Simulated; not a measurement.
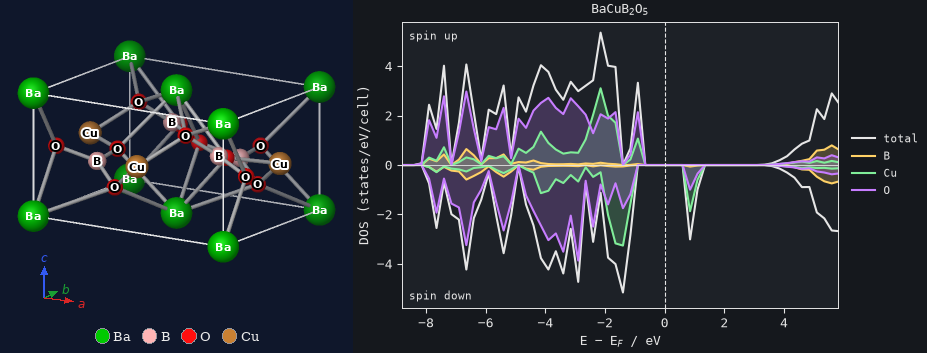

Write a caption that states what the plot shows.

Density of states of BaCuB2O5, space group C2, 9 atoms in the cell, a database entry, rescaled, beside the structure. Method: DFT with r2SCAN, PAW plane waves, spin-polarised, 4×4×5 k mesh, 500 eV cutoff, Fermi-Dirac smearing of 0.1 eV. Energies are counted from the Fermi level. The partial curves are projected on Löwdin-orthogonalised atomic shells; they sum to less than the total at higher energies, where shells without a projector contribute. Spin-down states are drawn negative.

There is a gap; over the k points computed it is 1.60 eV. By projected weight, the top eV of the valence band is Cu (55 %) and O (45 %); the bottom eV of the conduction band is Cu (65 %) and O (35 %). The upper group of valence states starts about 7.4 eV under the valence-band top (which lies at −0.8 eV on this axis), with a gap beneath it; it holds about 37 electrons a cell. The two spin channels differ: the cell has a net moment of 1.0 μB, with spin up in the majority.

The atoms aren't at rest in this cell (largest force 0.7 eV/Å), so the relaxed material can differ.

Run time: the run behind this (9 atoms in its input) needed 69 s on 2 threads (processor not recorded). The program was a development build.
